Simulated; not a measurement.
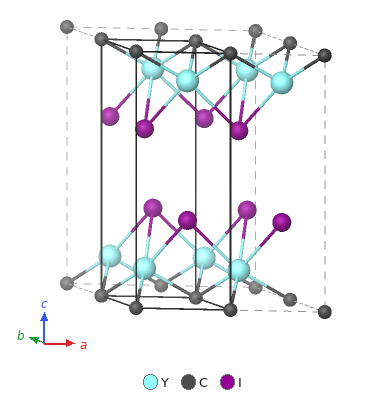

A ball-and-stick rendering, viewed slightly off an axis. A block of 2×2×1 cells is shown, with one conventional unit cell in solid outline.

Y2C I2, space group P-3m1 (No. 164), a = 3.86 Å, b = 3.86 Å, c = 10.47 Å, α = 90.00°, β = 90.00°, γ = 120.00°.

All computed values are from the program, DFT, HSE06, plane waves, PAW. Settings: an energy cutoff of 420 eV, a 6×6×2 k-point grid, no spin polarisation.

Question: What is the electronic character?

Answer: A semiconductor at this level, with a gap of 1.15 eV, indirect; the smallest direct gap is 1.60 eV.

Question: Which way would the volume go on relaxing?

Answer: The computed pressure is 0.2 GPa (compressed: it would expand).

The initial geometry was a structure listed in the Materials Project. Earlier steps of the study may have refined or changed the cell and positions. It went into a calculation with the program.

Run time: the HSE06 single point behind this (5 atoms in its input) took 76 s on 4 threads of Arm Neoverse N1, with a peak memory of 2.8 GiB. The host was shared with other jobs. The program was a development build.
